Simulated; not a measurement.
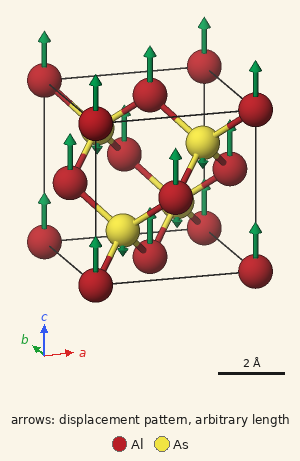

The lowest optical mode of a crystal of AlAs relaxed at 40 GPa, space group F-43m (No. 216), at the zone centre. The green arrows give the relative displacements of the atoms. Style: ball-and-stick. Shown: the conventional cell (4 times the calculation's cell), slightly off an axis. Lengths and directions refer to the drawn axes.

These are results of an electronic-structure code, DFT PBE, scalar-relativistic, plane waves, PAW, not measurements. Set-up: plane-wave cutoff 420 eV; k-point mesh 10 × 10 × 10; occupations fixed; target pressure 40 GPa; no spin polarisation.

Frequencies are those without the non-analytic (LO–TO) term.

> Is the structure stable against all modes at this point?

Yes: this softest mode has a real frequency, and so have all others here. That speaks for this wave vector alone: the rest of the zone isn't judged here. This is the T₂ mode (triply degenerate; one member of the set is drawn) at 14.7 THz, the only optical level, infrared- and Raman-active by symmetry. The Al sublattice moves against the As sublattice, along c; the kinetic energy is shared as Al 74 %, As 26 %. Its infrared intensity is 14 (D/Å)²/amu for the set. The value is the transverse one; the longitudinal partner lies at 521 cm⁻¹.

The PBE phonon run behind this took 2.8 min of wall time on one thread of Intel Xeon at 2.5 GHz (Skylake/Cascade Lake), with a peak memory of 0.62 GiB. Command: `dft run input.yaml --threads 1 --pin off --max-ram 3072MiB --backend cpu --events-out ev --progress --plain --runs-dir out`. The host was shared with other jobs. The program was a development build.
